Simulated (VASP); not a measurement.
## Optical-spectrum calculation of InSe (part 1 of 3)

System: InSe (R3m, 4 atoms in the cell).
Method: Kohn-Sham DFT of a periodic cell, PBEsol with D3(BJ), VASP PAW PBE potentials, recommended, no spin polarisation (VASP 6.6.1).

The structure derives from an entry of the Crystallography Open Database.

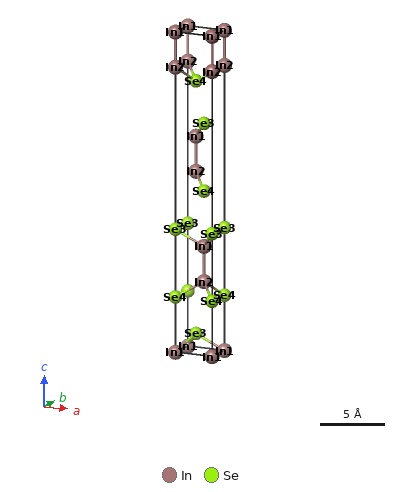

**Figure 1.** The structure (ball-and-stick view of the cell 3 times as large as that of the calculation, set on its symmetry axes, seen slightly off an axis; atoms are numbered from 1 in the order of the input).

### INCAR
```
SYSTEM = InSe
PREC = Accurate
ENCUT = 520
EDIFF = 1E-7
ISMEAR = 0
SIGMA = 0.02
LREAL = .False.
LASPH = .True.
NELM = 80
ALGO = Normal
ISIF = 2
LWAVE = .False.
LCHARG = .False.
GGA = PS
IVDW = 12
LOPTICS = .True.
NBANDS = 51
NEDOS = 2000
CSHIFT = 0.1
```

### KPOINTS
```
regular mesh
0
Gamma
  15 15 15
  0 0 0
```

### POSCAR
```
InSe                                    
1.0
    2.0000000000      1.1547005400      8.4400000000
   -2.0000000000      1.1547005400      8.4400000000
    0.0000000000     -2.3094010800      8.4400000000
  In              Se            
     2     2
Direct
     0.0008038200908641    0.0008038200908641    0.0008038200908641
     0.1105332268409801    0.1105332268409801    0.1105332268409801
     0.6167221722670941    0.6167221722670941    0.6167221722670941
     0.8279407808010661    0.8279407808010661    0.8279407808010661
```

Launched with:
```bash
cat potpaw_PBE.64/In_d/POTCAR potpaw_PBE.64/Se/POTCAR > POTCAR
mpirun -np 1 vasp_std > vasp.out
```

### OSZICAR
```
N       E                     dE             d eps       ncg     rms          rms(c)
DAV:   1     0.382917926129E+03    0.38292E+03   -0.14440E+04 37775   0.816E+02
DAV:   2     0.476301408118E+02   -0.33529E+03   -0.30205E+03 35664   0.272E+02
DAV:   3    -0.128961830546E+02   -0.60526E+02   -0.58696E+02 39662   0.981E+01
DAV:   4    -0.159618069676E+02   -0.30656E+01   -0.30553E+01 43290   0.236E+01
DAV:   5    -0.160626097880E+02   -0.10080E+00   -0.10077E+00 51938   0.427E+00    0.649E+00
DAV:   6    -0.156377986566E+02    0.42481E+00   -0.48441E-01 51691   0.824E+00    0.385E+00
DAV:   7    -0.156008425336E+02    0.36956E-01   -0.17036E-01 50341   0.206E+00    0.118E+00
DAV:   8    -0.155982436659E+02    0.25989E-02   -0.19771E-02 51742   0.777E-01    0.440E-01
DAV:   9    -0.155984150026E+02   -0.17134E-03   -0.25438E-03 44445   0.212E-01    0.116E-01
DAV:  10    -0.155984653418E+02   -0.50339E-04   -0.16716E-04 46397   0.554E-02    0.535E-02
DAV:  11    -0.155985092775E+02   -0.43936E-04   -0.43476E-05 43645   0.291E-02    0.179E-02
DAV:  12    -0.155985106230E+02   -0.13455E-05   -0.45043E-06 46604   0.134E-02    0.764E-03
DAV:  13    -0.155985128293E+02   -0.22064E-05   -0.19471E-06 39057   0.441E-03    0.249E-03
DAV:  14    -0.155985130882E+02   -0.25884E-06   -0.21892E-07 38904   0.287E-03    0.118E-03
DAV:  15    -0.155985130486E+02    0.39577E-07   -0.76276E-08 35368   0.134E-03
   1 F= -.16754438E+02 E0= -.16754438E+02  d E =-.263879E-11
 imaginary and real dielectric function
```

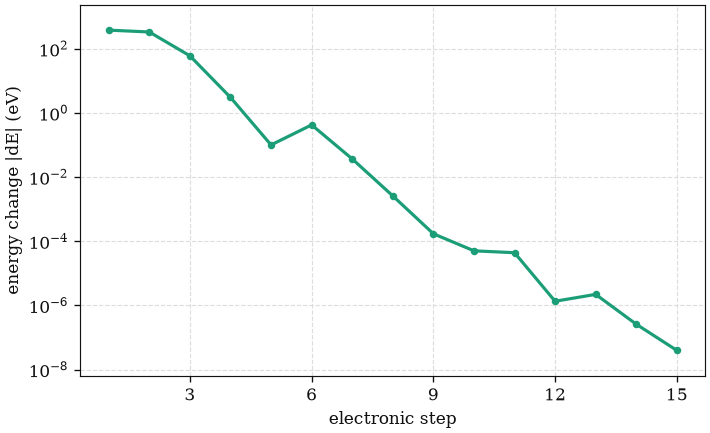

**Figure 2.** Convergence of the self-consistent field: energy change |dE| against the electronic step. It takes 15 electronic steps. The density is held fixed in the first few steps, and dE rises again when its update begins.

### Parts of OUTCAR
```
SYSTEM = InSe
   PREC = Accurate
   ENCUT = 520
   EDIFF = 1E-7
   ISMEAR = 0
   LREAL = .False.
   LASPH = .True.
   NELM = 80
   ISIF = 2
   GGA = PS
   IVDW = 12
 IVDW          = 12
 VDW_S6        =  1.00000000  s6, scaling of the dipole-dipole dispersion
 VDW_S8        =  2.94910002  s8, scaling of the dipole-quadrupole dispersion
 VDW_A1        =  0.44659999  a1, scaling of the critical radii
 VDW_A2        =  6.17420006  a2, offset of the critical radii
 VDW_RADIUS    = 50.20216178  two-body interaction cutoff (in Angstroms)
 VDW_CNRADIUS  = 21.16708996  CN, coordination number cutoff (in Angstroms)

 ion  position               nearest neighbor table
   1  0.001  0.001  0.001-   3 2.64   3 2.64   3 2.64   2 2.78
   2  0.111  0.111  0.111-   4 2.64   4 2.64   4 2.64   1 2.78
   3  0.617  0.617  0.617-   1 2.64   1 2.64   1 2.64
   4  0.828  0.828  0.828-   2 2.64   2 2.64   2 2.64

  LATTYP: Found a trigonal (rhomboedric) cell.
 ALAT       =     8.7502533299
 COS(alpha) =     0.8955162540

  Lattice vectors:

 A1 = (   2.0000000000,   1.1547005400,   8.4400000000)
 A2 = (  -2.0000000000,   1.1547005400,   8.4400000000)
 A3 = (   0.0000000000,  -2.3094010800,   8.4400000000)

Analysis of symmetry for initial positions (statically):
=====================================================================
 Subroutine PRICEL returns:
 Original cell was already a primitive cell.

 Routine SETGRP: Setting up the symmetry group for a
 trigonal (rhombohedral) supercell.

 Subroutine GETGRP returns: Found  6 space group operations
 (whereof  6 operations were pure point group operations)
 out of a pool of 12 trial point group operations.

The static configuration has the point symmetry C_3v.

Analysis of symmetry for dynamics (positions and initial velocities):
=====================================================================
 Subroutine PRICEL returns:
 Original cell was already a primitive cell.

 Routine SETGRP: Setting up the symmetry group for a
 trigonal (rhombohedral) supercell.

 Subroutine GETGRP returns: Found  6 space group operations
 (whereof  6 operations were pure point group operations)
 out of a pool of 12 trial point group operations.

The dynamic configuration has the point symmetry C_3v.

 Subroutine INISYM returns: Found  6 space group operations
 (whereof  6 operations are pure point group operations),
 and found     1 'primitive' translations

----------------------------------------------------------------------------------------

                                     Primitive cell

  volume of cell :     116.9481

  direct lattice vectors                    reciprocal lattice vectors
     2.000000000  1.154700540  8.440000000     0.250000000  0.144337567  0.039494471
    -2.000000000  1.154700540  8.440000000    -0.250000000  0.144337567  0.039494471
     0.000000000 -2.309401080  8.440000000     0.000000000 -0.288675134  0.039494471

  length of vectors
     8.750253330  8.750253330  8.750253331     0.291364285  0.291364285  0.291364285

  position of ions in fractional coordinates (direct lattice)
     0.000803820  0.000803820  0.000803820
     0.110533227  0.110533227  0.110533227
     0.616722172  0.616722172  0.616722172
     0.827940781  0.827940781  0.827940781

  ion indices of the primitive-cell ions
   primitive index   ion index
                 1           1
                 2           2
                 3           3
                 4           4

----------------------------------------------------------------------------------------

 KPOINTS: regular mesh

Automatic generation of k-mesh.
 Grid dimensions read from file:
 generate k-points for:   15   15   15

 Generating k-lattice:

  Cartesian coordinates                     Fractional coordinates (reciprocal lattice)
     0.016666667  0.009622504  0.002632965     0.066666667  0.000000000  0.000000000
    -0.016666667  0.009622504  0.002632965     0.000000000  0.066666667  0.000000000
     0.000000000 -0.019245009  0.002632965     0.000000000  0.000000000  0.066666667

  Length of vectors
     0.019424286  0.019424286  0.019424286

  Shift w.r.t. Gamma in fractional coordinates (k-lattice)
     0.000000000  0.000000000  0.000000000

 Subroutine IBZKPT returns following result:
 ===========================================

 Found    344 irreducible k-points:

 Following reciprocal coordinates:
            Coordinates               Weight
  0.000000  0.000000  0.000000      1.000000
  0.066667 -0.000000  0.000000      6.000000
  0.133333 -0.000000 -0.000000      6.000000
  0.200000 -0.000000  0.000000      6.000000
  0.266667 -0.000000 -0.000000      6.000000
  0.333333  0.000000 -0.000000      6.000000
  0.400000  0.000000  0.000000      6.000000
  0.466667  0.000000  0.000000      6.000000
  0.066667  0.066667  0.000000      6.000000
  0.133333  0.066667  0.000000     12.000000
  0.200000  0.066667 -0.000000     12.000000
  0.266667  0.066667 -0.000000     12.000000
  0.333333  0.066667 -0.000000     12.000000
  0.400000  0.066667  0.000000     12.000000
  0.466667  0.066667  0.000000     12.000000
 -0.466667  0.066667  0.000000     12.000000
 -0.400000  0.066667  0.000000     12.000000
 -0.333333  0.066667  0.000000     12.000000
 -0.266667  0.066667  0.000000     12.000000
 -0.200000  0.066667  0.000000     12.000000
 -0.133333  0.066667  0.000000     12.000000
 -0.066667  0.066667  0.000000      6.000000
  0.133333  0.133333 -0.000000      6.000000
  0.200000  0.133333 -0.000000     12.000000
 [... further k-points ...]
   k-points           NKPTS =    344   k-points in BZ     NKDIM =    344   number of bands    NBANDS=     51
   number of dos      NEDOS =   2000   number of ions     NIONS =      4
   total plane-waves  NPLWV = 343000
   dimension x,y,z NGX =    70 NGY =   70 NGZ =   70
   dimension x,y,z NGXF=   140 NGYF=  140 NGZF=  140
   ions per type =               2   2
   NGX,Y,Z   is equivalent  to a cutoff of  13.30, 13.30, 13.30 a.u.
   NGXF,Y,Z  is equivalent  to a cutoff of  26.60, 26.60, 26.60 a.u.
 SYSTEM =  InSe
   PREC   = accura    normal or accurate (medium, high low for compatibility)
   ISTART =      0    job   : 0-new  1-cont  2-samecut
   ICHARG =      2    charge: 1-file 2-atom 10-const
   ISPIN  =      1    spin polarized calculation?
   LNONCOLLINEAR =      F non collinear calculations
   LSORBIT =      F    spin-orbit coupling
   LASPH  =      T    aspherical Exc in radial PAW
   ENCUT  =  520.0 eV  38.22 Ry    6.18 a.u.  16.27 16.27 16.27*2*pi/ulx,y,z
   NELM   =     80;   NELMIN=  2; NELMDL= -5     # of ELM steps
   EDIFF  = 0.1E-06   stopping-criterion for ELM
   LREAL  =      F    real-space projection
   EDIFFG = 0.1E-05   stopping-criterion for IOM
   NSW    =      0    number of steps for IOM
   IBRION =     -1    ionic relax: 0-MD 1-quasi-New 2-CG
   NFREE  =      0    steps in history (QN), initial steepest desc. (CG)
   ISIF   =      2    stress and relaxation
   ISYM   =      2    0-nonsym 1-usesym 2-fastsym
   POTIM  = 0.5000    time-step for ionic-motion
   TEBEG  =    0.0;   TEEND  =   0.0 temperature during run
   PSTRESS=    0.0 pullay stress
   NELECT =      38.0000    total number of electrons
   NUPDOWN=      -1.0000    fix difference up-down
   EMIN   =  10.00;   EMAX   =-10.00  energy-range for DOS
   EFERMI =   0.00;   METHOD = LEGACY
   ISMEAR =     0;   SIGMA  =   0.02  broadening in eV -4-tet -1-fermi 0-gaus
   EFERMI_NEDOS =   21; number of points for ismear=-14 and -15
   IALGO  =     38    algorithm
   IMIX   =      4    mixing-type and parameters
     AMIX     =   0.40;   BMIX     =  1.00
     AMIX_MAG =   1.60;   BMIX_MAG =  1.00
  volume/ion in A,a.u.               =      29.24       197.30
  Fermi-wavevector in a.u.,A,eV,Ry     =   1.125481  2.126852 17.234615  1.266709
  Thomas-Fermi vector in A             =   2.262159
   LORBIT       =      0    0 simple, 1 ext, 2 COOP (PROOUT), +10 PAW based schemes
   GGA     = PS    functional components
   LHFCALC =     F    Hartree Fock is set to
   AEXX    =    0.0000 exact exchange contribution
   IVDW    =    12    specifies the selected vdW correction
   LEPSILON=     F    determine dielectric tensor
   LRPA    =     F    only Hartree local field effects (RPA)
 non-spin polarized calculation
 Gauss-broadening in eV      SIGMA  =   0.02
  energy-cutoff  :      520.00
  volume of cell :      116.95
 maximum number of plane-waves:      3184
 NGX is ok and might be reduce to    70
   NGX = 33   NGY = 33   NGZ = 33

 number of electron      38.0000004 magnetization

 Free energy of the ion-electron system (eV)
  ---------------------------------------------------
  ext. energy  EPLUGINS =         0.00000000
  ---------------------------------------------------
  free energy    TOTEN  =       -15.59851305 eV

  energy without entropy =      -15.59851305  energy(sigma->0) =      -15.59851305

 E-fermi :   3.9837     XC(G=0):  -9.0987     alpha+bet : -9.4525

 val. band max:        3.9040833071   @ k =  -0.4667   0.4667   0.4667
 cond. band min:       4.3754517944   @ k =   0.4667   0.4667   0.4667
 fundamental gap:      0.4713684873
 Fermi energy:         3.9836922520

 k-point     1 :       0.0000    0.0000    0.0000
  band No.  band energies     occupation
      1     -10.7884      2.00000
      2     -10.5915      2.00000
      3     -10.5915      2.00000
      4     -10.5033      2.00000
      5     -10.5033      2.00000
      6     -10.4933      2.00000
      7     -10.4933      2.00000
      8     -10.3090      2.00000
      9     -10.3090      2.00000
     10     -10.2982      2.00000
     11      -9.5874      2.00000
     12      -9.1798      2.00000
     13      -2.4383      2.00000
     14       0.5043      2.00000
     15       2.3928      2.00000
     16       2.6935      2.00000
     17       2.6935      2.00000
     18       2.7794      2.00000
     19       2.7794      2.00000
     20       5.6153      0.00000
     21       5.9815      0.00000
     22       8.2895      0.00000
     23       8.2895      0.00000
     24       9.1565      0.00000
     25       9.4391      0.00000
     26       9.4391      0.00000
     27      11.3477      0.00000
     28      12.4570      0.00000
     29      13.0188      0.00000
     30      13.0188      0.00000
     31      13.1755      0.00000

 k-point     2 :       0.0667   -0.0000    0.0000
  band No.  band energies     occupation
      1     -10.7884      2.00000
      2     -10.6121      2.00000
      3     -10.5907      2.00000
      4     -10.5249      2.00000
      5     -10.4999      2.00000
      6     -10.4946      2.00000
      7     -10.4909      2.00000
      8     -10.3309      2.00000
      9     -10.3095      2.00000
     10     -10.2689      2.00000
     11      -9.5334      2.00000
     12      -9.1358      2.00000
     13      -2.4041      2.00000
     14       0.4306      2.00000
     15       2.1715      2.00000
     16       2.5433      2.00000
     17       2.6314      2.00000
     18       2.7305      2.00000
     19       2.7679      2.00000
     20       5.7524      0.00000
     21       6.2550      0.00000
     22       7.9941      0.00000
     23       8.3370      0.00000
     24       9.1233      0.00000
     25       9.3262      0.00000
     26       9.5469      0.00000
     27      11.4102      0.00000
     28      12.1791      0.00000
     29      12.9436      0.00000
     30      13.0713      0.00000
     31      13.4755      0.00000

 k-point     3 :       0.1333   -0.0000   -0.0000
  band No.  band energies     occupation
      1     -10.7907      2.00000
      2     -10.6599      2.00000
      3     -10.5889      2.00000
      4     -10.5785      2.00000
      5     -10.4984      2.00000
      6     -10.4904      2.00000
      7     -10.4837      2.00000
      8     -10.3470      2.00000
      9     -10.3106      2.00000
     10     -10.2355      2.00000
     11      -9.3857      2.00000
     12      -9.0124      2.00000
     13      -2.3097      2.00000
     14       0.1988      2.00000
     15       1.5846      2.00000
     16       2.2554      2.00000
     17       2.4713      2.00000
     18       2.5912      2.00000
     19       2.8272      2.00000
     20       5.9972      0.00000
     21       6.7005      0.00000
     22       7.5432      0.00000
     23       8.4525      0.00000
     24       8.7091      0.00000
     25       9.5332      0.00000
     26       9.8274      0.00000
     27      10.9238      0.00000
     28      12.3077      0.00000
     29      12.8844      0.00000
     30      13.0971      0.00000
     31      13.2804      0.00000

 k-point     4 :       0.2000   -0.0000    0.0000
  band No.  band energies     occupation
      1     -10.8045      2.00000
      2     -10.7052      2.00000
      3     -10.6440      2.00000
      4     -10.5875      2.00000
      5     -10.5039      2.00000
      6     -10.4764      2.00000
      7     -10.4720      2.00000
      8     -10.3576      2.00000
      9     -10.3122      2.00000
     10     -10.2062      2.00000
     11      -9.1726      2.00000
     12      -8.8307      2.00000
     13      -2.1864      2.00000
     14      -0.1847      2.00000
     15       0.9120      2.00000
     16       2.0251      2.00000
     17       2.2625      2.00000
     18       2.3920      2.00000
     19       2.9069      2.00000
     20       6.0938      0.00000
     21       6.3788      0.00000
     22       7.8376      0.00000
     23       8.2681      0.00000
     24       8.5739      0.00000
     25      10.0055      0.00000
     26      10.1587      0.00000
     27      10.5163      0.00000
     28      11.9787      0.00000
     29      12.6809      0.00000
     30      12.9964      0.00000
     31      13.5227      0.00000

 k-point     5 :       0.2667   -0.0000   -0.0000
  band No.  band energies     occupation
      1     -10.8394      2.00000
      2     -10.7252      2.00000
      3     -10.7067      2.00000
      4     -10.5871      2.00000
      5     -10.5102      2.00000
      6     -10.4603      2.00000
      7     -10.4570      2.00000
      8     -10.3658      2.00000
      9     -10.3138      2.00000
     10     -10.1814      2.00000
     11      -8.9230      2.00000
     12      -8.6182      2.00000
     13      -2.1059      2.00000
     14      -0.6451      2.00000
     15       0.3631      2.00000
     16       1.9026      2.00000
     17       2.0497      2.00000
     18       2.1753      2.00000
     19       2.9013      2.00000
     20       5.7755      0.00000
     21       6.0848      0.00000
     22       7.8894      0.00000
     23       8.1678      0.00000
     24       8.6509      0.00000
     25      10.3799      0.00000
     26      10.3804      0.00000
     27      10.7780      0.00000
     28      11.7109      0.00000
     29      12.2617      0.00000
     30      13.3305      0.00000
     31      13.4164      0.00000

 [... the levels of 18 k-points are left out ...]
```

Run time: the VASP run behind this (4 atoms in its input) needed 1.9 h of wall time on one MPI rank of Intel Xeon Platinum 8488C (Sapphire Rapids). The host was shared with other jobs.
